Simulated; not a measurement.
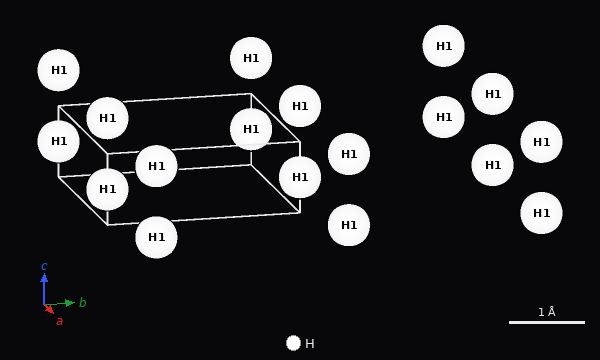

Reference structure: a symmetric starting cell of H. A ball-and-stick model of the cell of the calculation, repeated 2 × 2 × 2 with one cell outlined, seen slightly off an axis.

Theory: DFT PBE, scalar-relativistic, plane waves, PAW. Set-up: plane-wave cutoff 420 eV; k-point mesh 14 × 14 × 34; occupations gaussian; smearing width 0.05 eV; no spin polarisation.

Change: The cell is strained by −4.2 % along c and −1.2 % across it (volume −6.4 %), the atoms keeping their fractional coordinates. No relaxation follows. The starting cell wasn't computed here and needn't be at equilibrium, so the pressure needn't be due to the change alone.

Input file:
```yaml
crystal:
  lattice:
    - [2.6182670162, 0.0, 0.0]
    - [0.0, 2.6182670162, 0.0]
    - [0.0, 0.0, 0.9394690962]
  atoms:
    - { symbol: H, position: [0.0, 0.0, 0.5] }
basis:
  ecutwfc: 420
kpoints:
  mp_grid: { grid: [14, 14, 34] }
hamiltonian:
  xc: pbe
scf:
  occupations: { method: gaussian, width: 0.05 }
output:
  forces: true
  stress: true
  eigenvalues: true
  populations: true
```

What is the effect?

The pressure is 7.3 GPa (not all of it need come from the change, since the unchanged cell can be under pressure at this level too). The principal stresses (compression positive) are 16.7 GPa along c and 2.6 GPa across it. All forces vanish by symmetry. The space group stays P4/mmm (No. 123).

The changed structure in the same view:

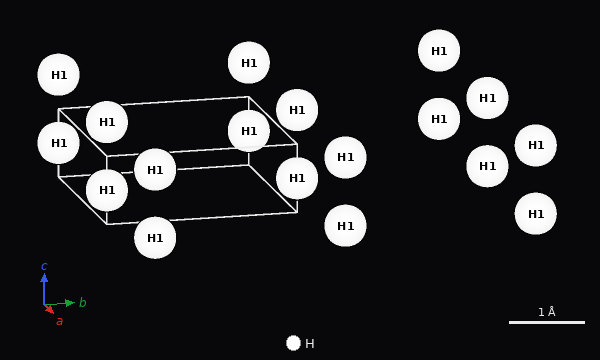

The PBE single point behind this took 2.9 s on one thread (processor not recorded). The program was a development build.
